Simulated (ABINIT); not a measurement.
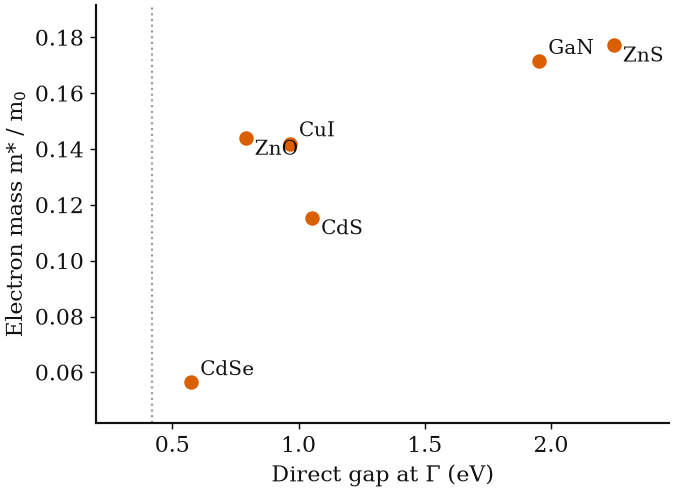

Electron mass at the conduction-band bottom at Γ (harmonic mean of the principal masses, from density-functional perturbation theory in ABINIT) against the direct gap on the same cell, functional and potentials, for wurtzite compounds. No spin polarisation, no spin-orbit coupling; potentials: PseudoDojo NC SR LDA v0.4.1 standard, PseudoDojo NC SR PBE v0.4.1 standard, PseudoDojo NC SR PBE v0.5 stringent and PseudoDojo NC SR PBEsol v0.4.1 standard.

```
compound  functional  a (Å)  gap at Γ (eV)  m*/m0
    CdSe      PBEsol  4.300          0.575  0.056
     ZnO         LDA  3.249          0.790  0.144
     CuI      PBEsol  4.310          0.966  0.142
     CdS      PBEsol  4.150          1.054  0.115
     GaN         PBE  3.189          1.954  0.172
     ZnS         PBE  3.811          2.249  0.177
```

> GaAs (PBEsol, a = 3.991 Å) has a gap of 0.419 eV (dotted line). Estimate its electron mass.

The two-band k·p rule m0/m* = 1 + Ep/Eg turns each pair into an energy Ep: CdSe 9.6, ZnO 4.7, CuI 5.8, CdS 8.1, GaN 9.4 and ZnS 10.4 eV, with a median of 8.8 eV. Ep varies from compound to compound, so the gap fixes the mass only roughly. With the median, m*/m0 = 1/(1 + 8.8/0.419) = 0.046. The run gives 0.0278 (Ep = 14.7 eV), so the estimate is 64 % high.

This Ep is only what the two-band rule gives at this level of theory; tabulated Kane energies are larger. An understated gap makes such a mass too light. Spin-orbit coupling is left out, which matters for I, Se and As. ZnO and GaN: the cell was built from a pattern and not relaxed, so its bond lengths can be off. The usual form of GaAs is zincblende. The usual form of CuI is zincblende. The usual form of ZnS is zincblende, though both occur.

Run times: 14 timed runs behind this (inputs of 4 atoms) needed 53 s to 21 min of wall time each (median 4.4 min), on one thread of various AMD EPYC, Arm Neoverse and Intel Xeon processors. Of these: LDA single point, 53 s; PBE single point (2 runs), 2 to 2.4 min each; PBEsol single point (4 runs), 2.4 to 5.9 min each. Launch command: `abinit run.abi > log 2>&1`. The times give a sense of scale, and aren't a controlled comparison. The hosts were shared with other jobs.
